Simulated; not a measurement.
**A Fermi-surface study of HfTe₃ (P2_1/m)**

Input file:

```yaml
crystal:
  lattice:
    - [5.9467529, 0.0, 0.0]
    - [0.0, 3.98450764, 0.0]
    - [-1.41910616, 0.0, 10.32159764]
  atoms:
    - { symbol: Hf, position: [0.28725492, 0.75, 0.15902537] }
    - { symbol: Hf, position: [0.71274508, 0.25, 0.84097463] }
    - { symbol: Te, position: [0.43864888, 0.75, 0.6799736] }
    - { symbol: Te, position: [0.56135112, 0.25, 0.3200264] }
    - { symbol: Te, position: [0.76262379, 0.75, 0.04952963] }
    - { symbol: Te, position: [0.23737621, 0.25, 0.95047037] }
    - { symbol: Te, position: [0.9023559, 0.75, 0.67332927] }
    - { symbol: Te, position: [0.0976441, 0.25, 0.32667073] }
basis:
  ecutwfc: 420
kpoints:
  mp_grid: { grid: [8, 10, 4] }
hamiltonian:
  xc: pbe
scf:
  occupations: { method: gaussian, width: 0.05 }
output:
  forces: true
  eigenvalues: true
  eigenstates:
    nscf_kmesh: { grid: [14, 20, 8] }
    top_band: c6
    de_dk: true
    localisation: true
  stress: true
checkpoint:
  write: ck
  compress: false
  write_wavefunctions: false
  write_every: 100000
```

Command:

```sh
dft run input.yaml --threads 2 --pin off --max-ram 5120MiB --backend cpu --events-out ev --progress --plain --runs-dir out
```

All numbers here come from DFT PBE, scalar-relativistic, plane waves, PAW; levels and slopes on a dense k mesh at the converged density. No spin polarisation. k mesh for the levels: 14×20×8. Unrelaxed database geometry (largest force 0.5 eV/Å). The cell comes from a database of computed structures, not from a measurement.

## 1. The sheets

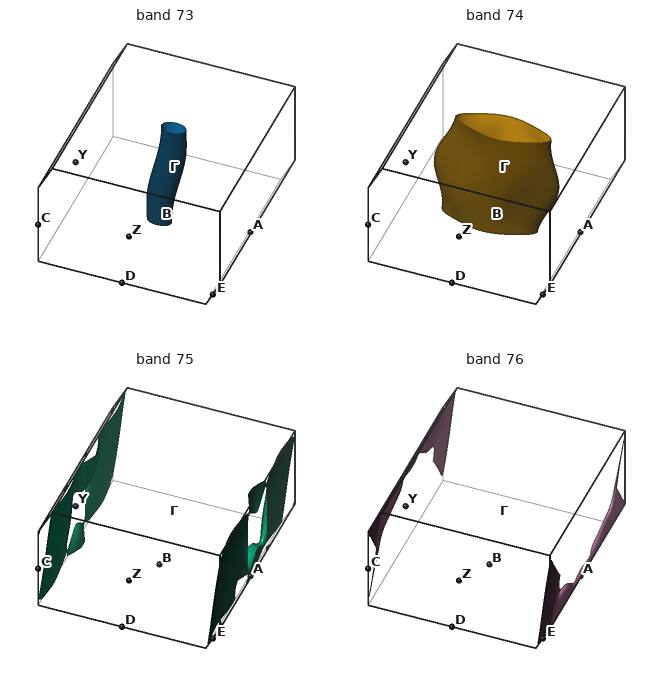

Fermi surface of this crystal. Each panel holds one band. The brighter face of a sheet looks towards empty states.

Question: What does each sheet look like, and where are the electron and hole pockets?

Answer: Four bands cross the Fermi level.

Band 73: one open hole tube parallel to Γ–B.
Band 74: one open hole tube parallel to Γ–B.
Band 75: an open sheet between a empty part that runs through the repeated zones in all directions and a filled one that does so in two.
Band 76: an open sheet between a empty part that runs through the repeated zones in all directions and a filled one that does so in two.
The shape of the surface of band 75 and band 76 changes its kind within 0.07 eV of this level, so small parts may appear, vanish, join or separate.

## 2. Cuts and bands

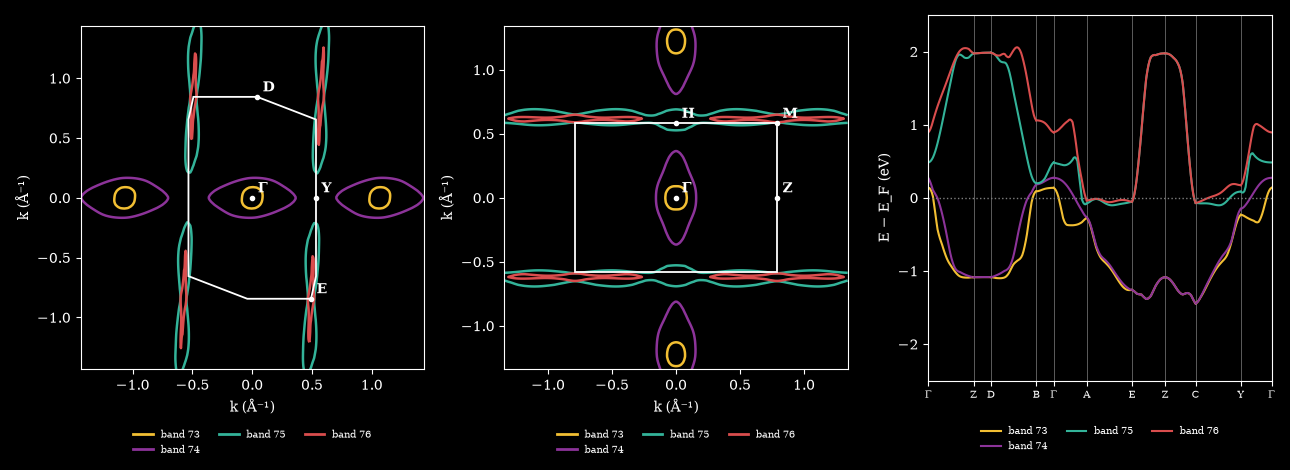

This crystal: cuts through the Fermi surface in the plane through Γ, Y and D and the plane through Γ, Z and H, and the bands that cross the Fermi level.

Question: Give each band's level at the labelled points, in eV from the Fermi level.

Answer:
| band | Γ | Z | B | Y | C | D |
| --- | --- | --- | --- | --- | --- | --- |
| band 73 | +0.14 | −1.08 | +0.09 | −0.23 | −1.45 | −1.08 |
| band 74 | +0.27 | −1.08 | +0.18 | −0.15 | −1.45 | −1.08 |
| band 75 | +0.48 | +1.98 | +0.20 | +0.09 | −0.07 | +1.99 |
| band 76 | +0.90 | +1.98 | +1.06 | +0.17 | −0.07 | +1.99 |

Negative values are filled states.

## 3. Speeds

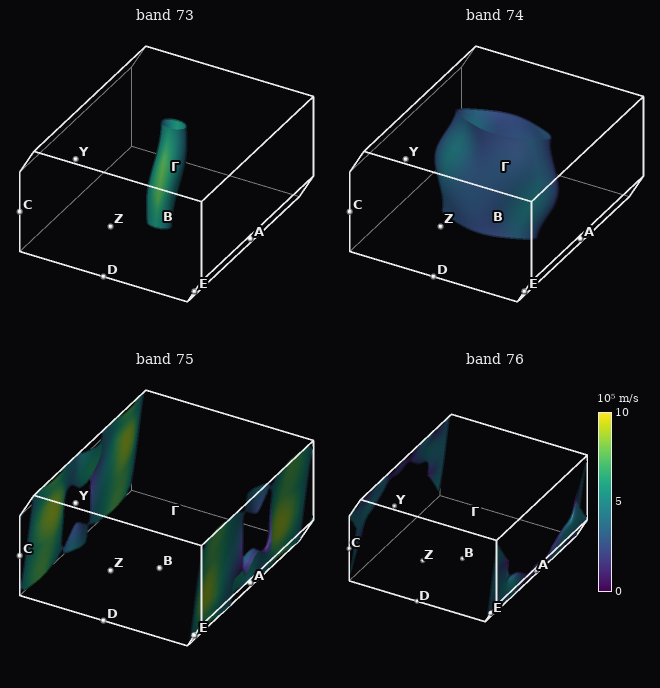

Fermi surface of this crystal, coloured by the Fermi speed.

Question: Give the range and mean of the Fermi speed for each band.

Answer: Band 73: 3.7 to 7.7 × 10⁵ m/s over most of the sheet, 5.2 × 10⁵ m/s on average over states. Band 74: 2.1 to 4.6 × 10⁵ m/s over most of the sheet, 3.1 × 10⁵ m/s on average over states. Band 75: 2.8 to 9.2 × 10⁵ m/s over most of the sheet, 5.2 × 10⁵ m/s on average over states. Band 76: 1.6 to 5.7 × 10⁵ m/s over most of the sheet, 4.1 × 10⁵ m/s on average over states.

Question: Which of these bands adds most to the density of states at the Fermi level?

Answer: Band 75, with 1.3 of 3.2 states/eV per cell.

## 4. Weight on the atoms

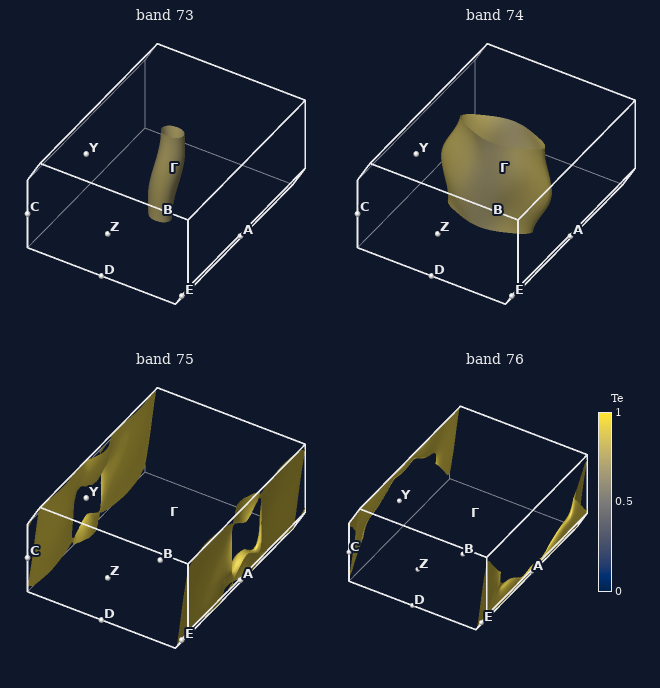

Fermi surface of this crystal, coloured by the weight of the states on Te (Voronoi cells).

Question: On which elements do the states at the Fermi level lie?

Answer: Band 73: Te (72 %) and Hf (28 %). Band 74: Te (76 %) and Hf (24 %). Band 75: Te (91 %) and Hf (9 %). Band 76: Te (91 %) and Hf (9 %).

Spin-orbit coupling is left out; with Hf and Te it can split, shift or remove sheets. Necks and pockets thinner than about two mesh steps aren't resolved, so separate pockets may in truth be joined.

Cost: 5.9 min on 2 threads of Intel(R) Xeon(R) Platinum 8259CL CPU @ 2.50GHz (Skylake/Cascade Lake), with other jobs on the host, peak memory 4.9 GiB.
